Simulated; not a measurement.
Input

```
crystal:
  lattice:
    - [4.4742977394, 0.0, 0.0]
    - [0.0, 4.4742977394, 0.0]
    - [0.0, 0.0, 4.4742977394]
  atoms:
    - { symbol: Co, position: [0.1406829622, 0.1406829622, 0.1406829622] }
    - { symbol: Co, position: [0.3593170378, 0.8593170378, 0.6406829622] }
    - { symbol: Co, position: [0.6406829622, 0.3593170378, 0.8593170378] }
    - { symbol: Co, position: [0.8593170378, 0.6406829622, 0.3593170378] }
    - { symbol: Ge, position: [0.8405802548, 0.8405802548, 0.8405802548] }
    - { symbol: Ge, position: [0.6594197452, 0.1594197452, 0.3405802548] }
    - { symbol: Ge, position: [0.3405802548, 0.6594197452, 0.1594197452] }
    - { symbol: Ge, position: [0.1594197452, 0.3405802548, 0.6594197452] }
basis:
  ecutwfc: 420
kpoints:
  mp_grid: { grid: [8, 8, 8] }
hamiltonian:
  xc: pbesol
scf:
  occupations: { method: gaussian, width: 0.1 }
output:
  forces: true
  stress: true
  eigenvalues: true
  write_density: true
  write_potential: true
  elf: true
  volumetric_format: npy
relax:
  adjacent_minimum: "off"
  f_tol: 0.01
  max_steps: 30
```

Run with:

```sh
dft run input.yaml --threads 2 --pin off --max-ram 5120MiB --backend cpu --events-out ev --progress --plain --runs-dir out
```

Below, planes, directions and counts refer to the conventional cell (a = 4.47 Å, b = 4.47 Å, c = 4.47 Å, α = 90.00°, β = 90.00°, γ = 90.00°).

Space group P2₁3; a structure from a database of computed crystals, not necessarily the ambient phase; changed on purpose from its base cell (volume × 0.94, shape and atoms relaxed); computed pressure about 14 GPa in this cell; computed without spin polarisation.

The calculation used DFT PBEsol, scalar-relativistic, plane waves, PAW.

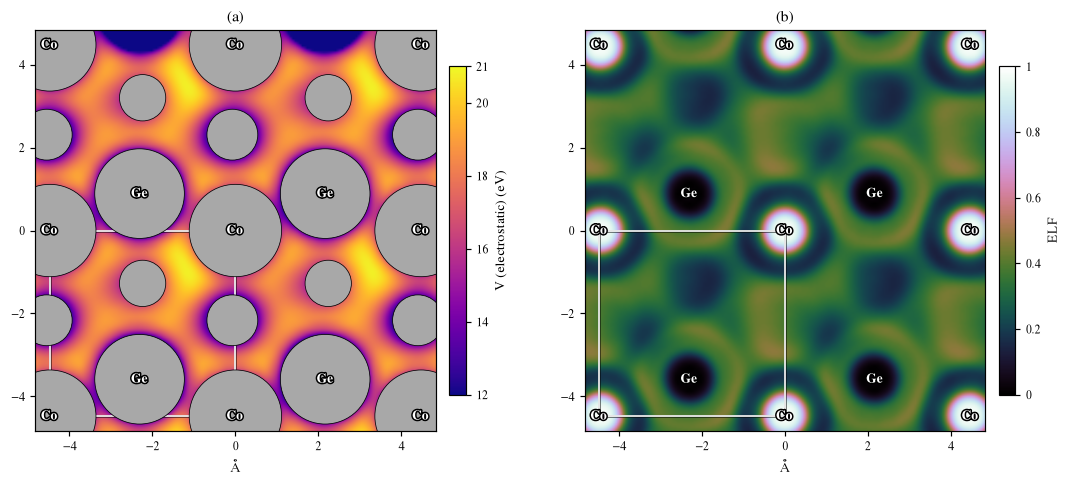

CoGe. (a) electrostatic potential (local pseudopotential plus Hartree) felt by an electron; (b) ELF on the (010) plane of the conventional cell. Grey discs cover the atomic cores in the potential map.

**Describe what can be read from this map.**

- The section cuts through Co and Ge sites.
- Atoms just off the plane (Ge, 0.9 Å away) can leave unmarked features too.
- Co–Ge (2.34 Å): the ELF is about 0.40 at the midpoint.
- Co–Ge (2.48 Å): the ELF is about 0.40 at the midpoint.
- The features right at Co lie inside the PAW spheres, where the map follows smoothed inner orbitals and isn't to be read closely.
- Outside the cores the potential energy rises away from the atoms and is highest about 1.5 Å from the nearest atoms; its zero is arbitrary.

Timing: a run of the PBEsol relaxation behind this (8 atoms in its input) took 55 s of wall time on 2 threads of Intel Xeon Platinum 8259CL (Skylake/Cascade Lake), with a peak memory of 0.59 GiB. The host was shared, so the time is rough. The program was a development build.
